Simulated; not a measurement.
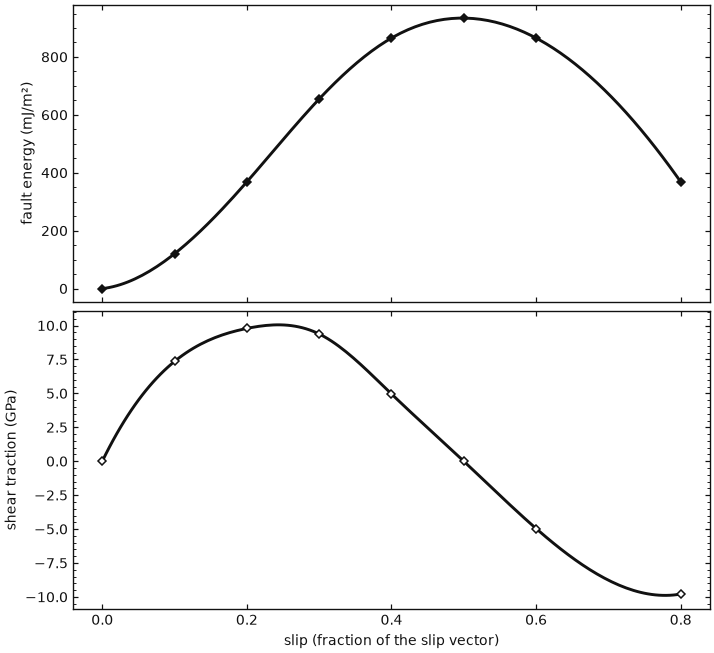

The figure shows the fault energy and shear traction against slip for Ta, space group Im-3m (No. 229).

Starting cell:
```
CELL_PARAMETERS angstrom
-1.65229 1.65229 -1.65229
-1.65229 -1.65229 1.65229
0.00000 6.60915 6.60915
ATOMIC_POSITIONS crystal
Ta 0.00000 0.00000 0.87500
Ta 0.50000 0.50000 0.12500
Ta 0.00000 0.00000 0.37500
Ta 0.50000 0.50000 0.62500
```

How it was computed, with an electronic-structure code: rigid slide of a crystal across a plane by tilting cell vector c, one fault a cell, unrelaxed, by plane-wave density functional theory with PAW datasets, free energies less that of the undisturbed cell; scalar-relativistic. Level: r2SCAN, no spin polarisation.

wave cutoff 500 eV; k mesh 22×22×7; occupations Gaussian; smearing width 0.15 eV; k shift (0, 0, 0) (mesh steps); start relaxed; height of the cut 0 (fraction of cell vector c); slip vector (1, 0) (multiples of cell vectors a and b).

The points at slip 0.6 and 0.8 follow from computed ones by symmetry.

Q: How high is the barrier to slip, and is there a metastable fault?

A: The highest fault energy among the points, a lower bound to the barrier to rigid slip along this vector, is 934 mJ/m² at slip 0.5; no local minimum, hence no metastable fault, shows among the points.

Q: Read off the course of the shear traction.

A: It goes from 0.00 GPa at slip 0.0 to −9.79 GPa at 0.8, not monotonically, with a high of 9.79 GPa at 0.2.

Time and hardware: 6 of the runs behind this (r2SCAN single point; inputs of 4 atoms) took 28 to 95 s of wall time each (median 73 s), on 2 threads of AMD EPYC 9R45 (Zen 5). Launch command: `dft run input.yaml --threads 2 --pin off --max-ram 5120MiB --backend cpu --events-out ev --progress --plain --runs-dir out`. The hosts were shared, and the program was a development build.
